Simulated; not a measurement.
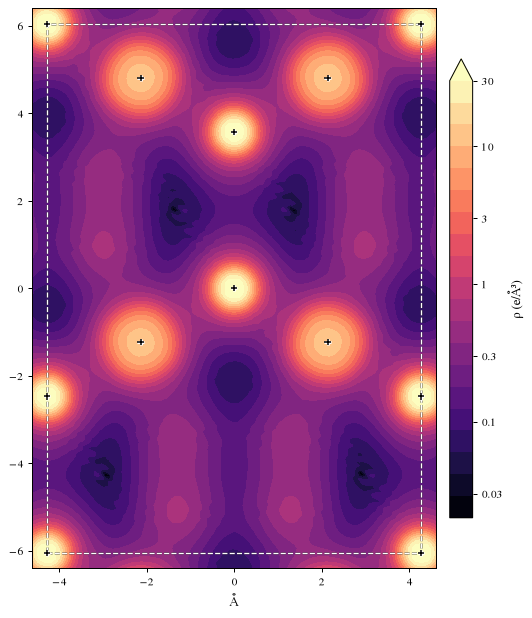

The valence electron density on a plane through atoms (crosses mark nuclei in the plane).

Method: DFT LDA, scalar-relativistic, plane waves, PAW.

Candidates:
A. BaCu2SnS4, a = 6.26 Å, b = 6.26 Å, c = 15.36 Å, α = 90.00°, β = 90.00°, γ = 120.00°. Space group P3₁21; a cell that goes back to a database of computed crystals (as listed there, or changed since), not necessarily the ambient phase; computed without spin polarisation.
B. SrLi2SiO4, a = 4.93 Å, b = 4.93 Å, c = 12.24 Å, α = 90.00°, β = 90.00°, γ = 120.00°. Space group P3₁21; a cell that goes back to a database of computed crystals (as listed there, or changed since), not necessarily the ambient phase.
C. LaGe12Pt4, a = 8.55 Å, b = 8.55 Å, c = 8.55 Å, α = 90.00°, β = 90.00°, γ = 90.00°. Space group Im-3; a cell that goes back to a database of computed crystals (as listed there, or changed since), not necessarily the ambient phase; computed without spin polarisation.

Which system is this?

Candidate C: LaGe12Pt4 on the (011̄) plane of the conventional cell, which holds Ge and Pt. Ge–Pt (2.47 Å): ρ is about 0.56 e/Å³ halfway.

Time and hardware: 3 timed runs behind this (LDA cell relaxation; inputs of 17 to 24 atoms) took 28 s to 6.8 min of wall time each, on 4 to 8 threads of various Arm Neoverse and Intel Xeon processors. The hosts were shared, so the times are rough. The program was a development build.
